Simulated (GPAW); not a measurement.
```xyz
6
Lattice="3.1800 0.0000 0.0000 -1.5900 2.7540 0.0000 0.0000 0.0000 12.5000" Properties=species:S:1:pos:R:3 pbc="T T T"
W     1.5900    0.9180    9.3750
W     0.0000    1.8360    3.1250
S     1.5900    0.9180    4.6875
S     0.0000    1.8360   10.9375
S     1.5900    0.9180    1.5625
S     0.0000    1.8360    7.8125
```

Space group P6₃/mmc; computed pressure about −3 GPa in this cell.

Level of theory: Kohn-Sham DFT of a periodic cell, PBEsol, PAW data sets made by gpaw-setup for the functional (GPAW 26.7.0).

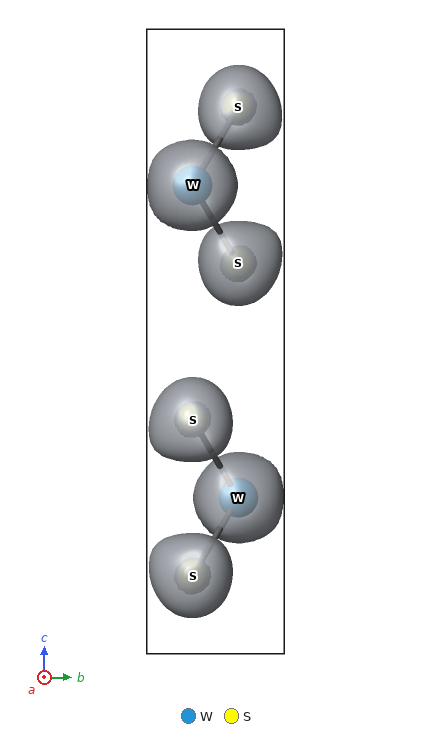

WS$_{2}$. Isosurface of the valence charge density (pseudo) at 0.8 e/Å³ (grey), seen along the a axis. Sticks mark near contacts.

Core electrons are frozen (PAW), and the valence fields are smoothed inside the atomic spheres.

Which contacts does the surface bridge?

Answer. At this value the density breaks into separate islands; it holds about 55 % of the electrons treated as valence. It bridges none of the near contacts. It is pinched off along the sampled W–S (2.41 Å) contacts. On the grid the lowest density along these lines, outside the cores, is 0.63 e/Å³ (W–S, 2.41 Å).

Does the calculation give a band gap?

Answer. It is gapped, with a Kohn–Sham gap of 1.1 eV on the k-point mesh, an upper bound to the gap of this method.

The PBEsol single point behind this (6 atoms in its input) needed 75 s (wall time) on one thread of Intel Xeon Platinum 8488C (Sapphire Rapids). The host was shared, so the time is rough.
